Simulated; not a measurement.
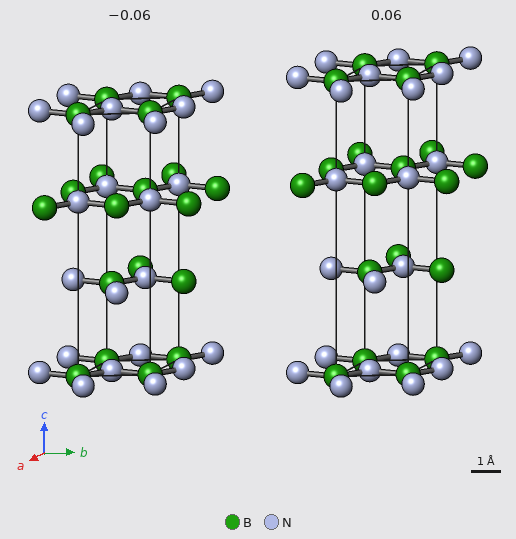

Crystalline BN (set up in R3m), under strain along c alone (the other axes held, atoms relaxed), with energies (extrapolated to zero smearing) counted from the relaxed crystal, which is the row at zero. The picture shows the first and the last member. Style: ball-and-stick. Shown: the cell of the calculation, slightly off an axis.

Computed with an electronic-structure code: DFT PBE+D3(BJ), scalar-relativistic, plane waves, PAW. Set-up: plane-wave cutoff 420 eV; k-point mesh 12 × 12 × 4; occupations gaussian; smearing width 0.02 eV; no spin polarisation; atoms relaxed in a fixed cell; force threshold 0.008 eV/Å.

```json
{"strain": "−0.06", "energy (meV/atom)": "3.80", "a (Å)": "2.506", "c (Å)": "9.292", "band gap (eV)": "3.99"}
{"strain": "−0.04", "energy (meV/atom)": "1.52", "a (Å)": "2.506", "c (Å)": "9.489", "band gap (eV)": "4.05"}
{"strain": "−0.02", "energy (meV/atom)": "0.33", "a (Å)": "2.506", "c (Å)": "9.687", "band gap (eV)": "4.11"}
{"strain": "0.0", "energy (meV/atom)": "0.00", "a (Å)": "2.506", "c (Å)": "9.885", "band gap (eV)": "4.16"}
{"strain": "0.02", "energy (meV/atom)": "0.33", "a (Å)": "2.506", "c (Å)": "10.082", "band gap (eV)": "4.21"}
{"strain": "0.04", "energy (meV/atom)": "?", "a (Å)": "?", "c (Å)": "?", "band gap (eV)": "?"}
{"strain": "0.06", "energy (meV/atom)": "2.29", "a (Å)": "2.506", "c (Å)": "10.478", "band gap (eV)": "4.30"}
```

**One row is withheld. What does the calculation give there?**

A parabola through three neighbouring rows (0.0, 0.02, 0.06) gives, with Lagrange weights, (−0.3333)(0.00) + (1.0000)(0.33) + (0.3333)(2.29) = 1.09 meV/atom. The calculation gives 1.11 meV/atom (a = 2.506 Å, c = 10.280 Å). The estimate is 0.02 meV/atom too low. For the gap a parabola through the rows 0.0, 0.02, 0.06 gives 4.26 eV, and the calculation 4.26 eV (semilocal gaps, lower than measured ones as a rule).

The whole series:

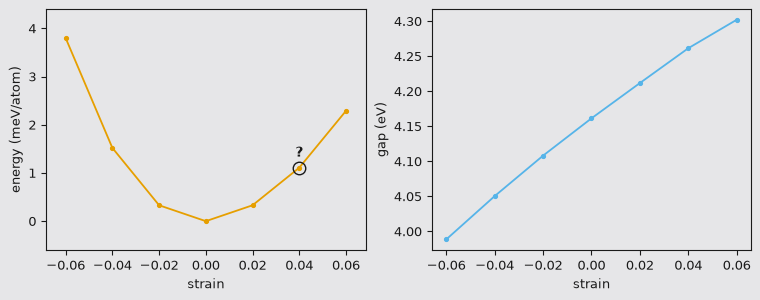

Wall-clock times with 6 atoms in the input, where recorded: PBE+D3(BJ) single point, 4.9 s; PBE+D3(BJ) relaxation (6 runs), 12 to 15 s each. They ran on one thread of Arm Neoverse V2. Launch command: `dft run input.yaml --threads 1 --pin off --max-ram 2560MiB --backend cpu --events-out ev --progress --plain --runs-dir out`. Each time covers all that its run computed. The hosts were shared, and the program was a development build.
